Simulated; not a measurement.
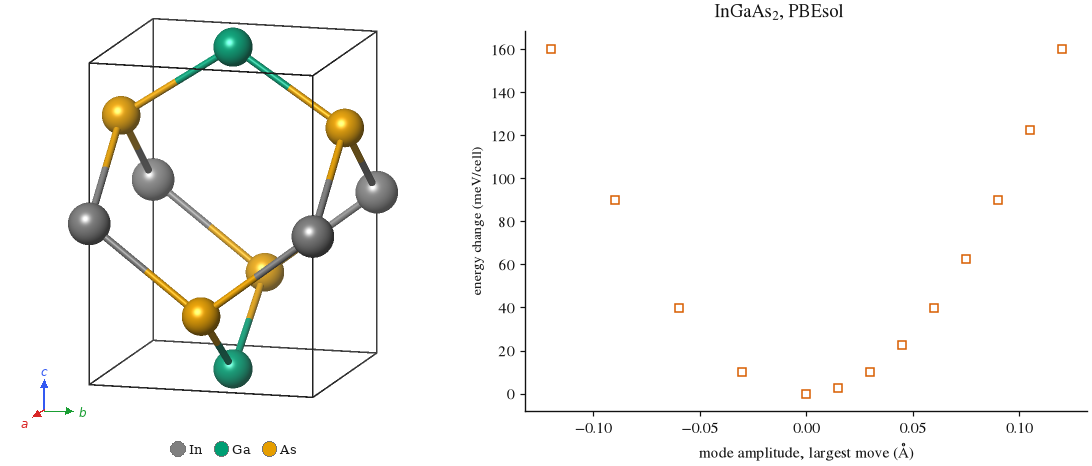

Plotted: energy change against mode amplitude for InGaAs₂, space group P-4m2 (No. 115). The cell is drawn beside the plot.

Structure:
```yaml
crystal:
  lattice:
    - [4.22500, 0.00000, 0.00000]
    - [0.00000, 4.22500, 0.00000]
    - [0.00000, 0.00000, 5.96215]
  atoms:
    - { symbol: In, position: [0.00000, 0.00000, 0.50000] }
    - { symbol: Ga, position: [0.50000, 0.50000, 0.00000] }
    - { symbol: As, position: [0.50000, 0.00000, 0.76848] }
    - { symbol: As, position: [0.00000, 0.50000, 0.23153] }
```

Displacement pattern for amplitude 1 (x, y, z for each atom, in the order of the cell):
```tsv
atom	x	y	z
In1	0.54	-0.22	0.00
Ga2	-0.26	0.11	0.00
As3	-0.99	-0.16	0.00
As4	0.40	0.40	0.00
```

How it was computed, with an electronic-structure code: a normal mode of the cell frozen into a crystal at growing amplitude, by plane-wave density functional theory with PAW datasets, free energies less that of the undisturbed cell, pressure positive in compression; scalar-relativistic. Level: PBEsol, no spin polarisation.

```tsv
setting	value
wave cutoff	420 eV
k mesh	12×12×8
occupations	Gaussian
smearing width	0.15 eV
k shift	(0, 0, 0) (mesh steps)
start	as given
```

The points at mode amplitude −0.09, −0.03, 0.06 and 0.12 follow from computed ones by symmetry.

From this curve and the settings, what does the calculation give for the force along the mode and pressure at the same points?

The force along the mode falls from 2.69 eV/Å at mode amplitude −0.120 Å to −2.69 eV/Å at 0.120 Å, and changes sign near 0.000 Å. The pressure goes from −2.046 GPa at mode amplitude −0.120 Å to −2.046 GPa at 0.120 Å, not monotonically, with a low of −2.658 GPa at 0.000 Å.

| mode amplitude, largest move (Å) | force along the mode (eV/Å) | pressure (GPa) |
| --- | --- | --- |
| −0.120 | 2.69 | −2.046 |
| −0.090 | 2.01 | −2.314 |
| −0.060 | 1.33 | −2.505 |
| −0.030 | 0.67 | −2.620 |
| 0.000 | 0.00 | −2.658 |
| 0.015 | −0.33 | −2.648 |
| 0.030 | −0.67 | −2.620 |
| 0.045 | −1.00 | −2.572 |
| 0.060 | −1.33 | −2.505 |
| 0.075 | −1.67 | −2.419 |
| 0.090 | −2.01 | −2.314 |
| 0.105 | −2.35 | −2.190 |
| 0.120 | −2.69 | −2.046 |

Limits of the calculation: reference crystal is not relaxed.

Timing: 9 of the runs behind this (PBEsol single point; inputs of 4 atoms) took 14 to 84 s of wall time each (median 65 s), on 2 threads of Intel Xeon Platinum 8488C (Sapphire Rapids). Launch command: `dft run input.yaml --threads 2 --pin off --max-ram 5120MiB --backend cpu --events-out ev --progress --plain --runs-dir out`. The hosts were shared, and the program was a development build.
